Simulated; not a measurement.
# PtRh: the cost of one run

Computed with an electronic-structure code (DFT PBE, with the methods named in each step, unless a step's input says otherwise).

2 further runs of the same task are left out: 2 that didn't finish.

## (1) The structure to begin with

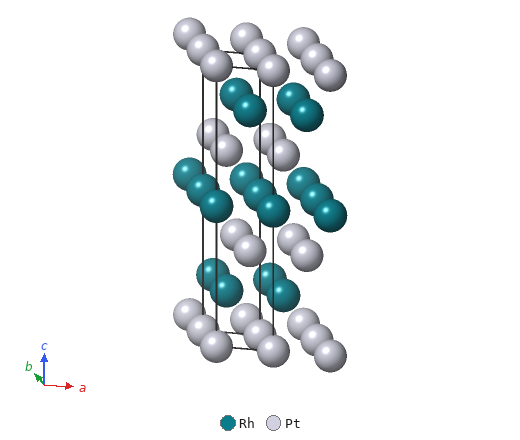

Start, viewed slightly off an axis; rhodium blue, platinum light grey. 2×2×1 cells are drawn. Atoms on the faces are drawn again on the opposite ones. The cell drawn here is the conventional one.

As a file:

```xyz
2
Lattice="1.3703 0.7911 4.4762 -1.3703 0.7911 4.4762 0.0000 -1.5822 4.4762" Properties=species:S:1:pos:R:3 pbc="T T T"
Rh    0.0000    0.0000    6.7144
Pt    0.0000    0.0000    0.0000
```

Atoms are numbered in the order of the input: Rh1, Pt2.

## (2) Cell and atoms relaxed, PAW

Contents of input.yaml:

```yaml
crystal:
  lattice:
    - [1.370260657, 0.7911203592, 4.4762400203]
    - [-1.370260657, 0.7911203592, 4.4762400203]
    - [0.0, -1.5822407184, 4.4762400203]
  atoms:
    - { symbol: Rh, position: [0.5, 0.5, 0.5] }
    - { symbol: Pt, position: [0.0, 0.0, 0.0] }
kpoints:
  mp_grid: { grid: [17, 17, 17] }
scf:
  occupations: { method: fermi_dirac, width: 0.05 }
hamiltonian:
  xc: pbe
  pseudopotentials: { kind: paw }
output:
  forces: true
  stress: true
relax:
  f_tol: 0.005
  max_steps: 50
  cell: {}
```

Launch:

```bash
$ dft run input.yaml --threads 2 --pin off --max-ram 5120MiB --backend cpu --events-out ev --progress --plain --runs-dir out
```

What time and memory should one allow on 2 threads of Arm Neoverse V2, shared host?

About 34 s, with a peak of 0.54 GiB.
